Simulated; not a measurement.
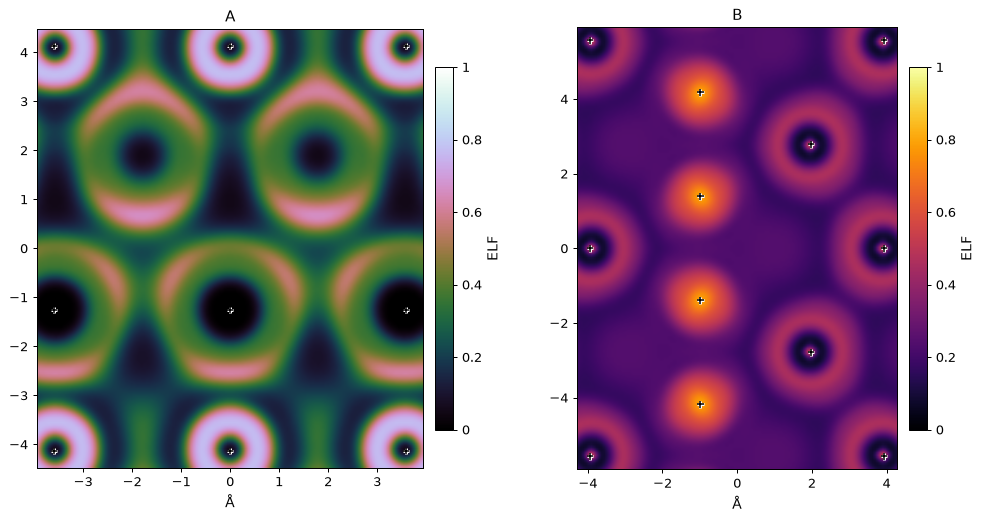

The ELF of 2 systems, each on a plane through atoms (crosses mark nuclei in the plane).

Theory: DFT LDA, scalar-relativistic, plane waves, PAW.

System 1: BiAu$_{2}$, the (011) plane of the conventional cell. Space group Fd-3m.

```
Bi Au
1.0
     7.87749    0.00000    0.00000
     0.00000    7.87749    0.00000
     0.00000    0.00000    7.87749
Bi Au
8 16
Direct
  0.50000 0.00000 0.00000
  0.00000 0.50000 0.00000
  0.00000 0.00000 0.50000
  0.50000 0.50000 0.50000
  0.75000 0.25000 0.25000
  0.25000 0.75000 0.25000
  0.25000 0.25000 0.75000
  0.75000 0.75000 0.75000
  0.12500 0.12500 0.12500
  0.62500 0.62500 0.12500
  0.62500 0.12500 0.62500
  0.12500 0.62500 0.62500
  0.12500 0.37500 0.37500
  0.62500 0.87500 0.37500
  0.62500 0.37500 0.87500
  0.12500 0.87500 0.87500
  0.37500 0.37500 0.12500
  0.87500 0.87500 0.12500
  0.87500 0.37500 0.62500
  0.37500 0.87500 0.62500
  0.37500 0.12500 0.37500
  0.87500 0.62500 0.37500
  0.87500 0.12500 0.87500
  0.37500 0.62500 0.87500
```

System 2: NbSb$_{2}$, the (100) plane of the conventional cell. Space group C2/m.

```
CELL_PARAMETERS angstrom
10.15921 0.00000 0.00764
0.00000 3.59492 0.00000
-4.13739 0.00000 7.14532
ATOMIC_POSITIONS crystal
Nb 0.34848 0.50000 0.31028
Nb 0.84848 0.00000 0.31028
Nb 0.15152 0.00000 0.68972
Nb 0.65152 0.50000 0.68972
Sb 0.14856 0.00000 0.03565
Sb 0.64856 0.50000 0.03565
Sb 0.35144 0.50000 0.96435
Sb 0.85144 0.00000 0.96435
Sb 0.09491 0.50000 0.38711
Sb 0.59491 0.00000 0.38711
Sb 0.40509 0.00000 0.61289
Sb 0.90509 0.50000 0.61289
```

Q: Which map belongs to which system?

A: Panel A is system 2, NbSb$_{2}$: the plane holds Nb and Sb. Nb–Sb (2.87 Å): the ELF peaks at about 0.60 between the atoms. Panel B is system 1, BiAu$_{2}$: the plane holds Bi and Au. Au–Au (2.79 Å): the ELF is about 0.25 at the midpoint; no shared electron pair shows on this line.

Cost: of two timed runs behind this (LDA cell relaxation; inputs of 6 atoms), the shorter needed 83 s of wall time and the longer 4.8 min, on 2 to 4 threads of Intel Xeon at 2.5 GHz (Skylake/Cascade Lake). Launch command of the longer: `dft run input.yaml --threads 4 --pin off --max-ram 10240MiB --backend cpu --events-out ev --progress --plain --runs-dir out`. The hosts were shared, so the times are rough. The program was a development build.
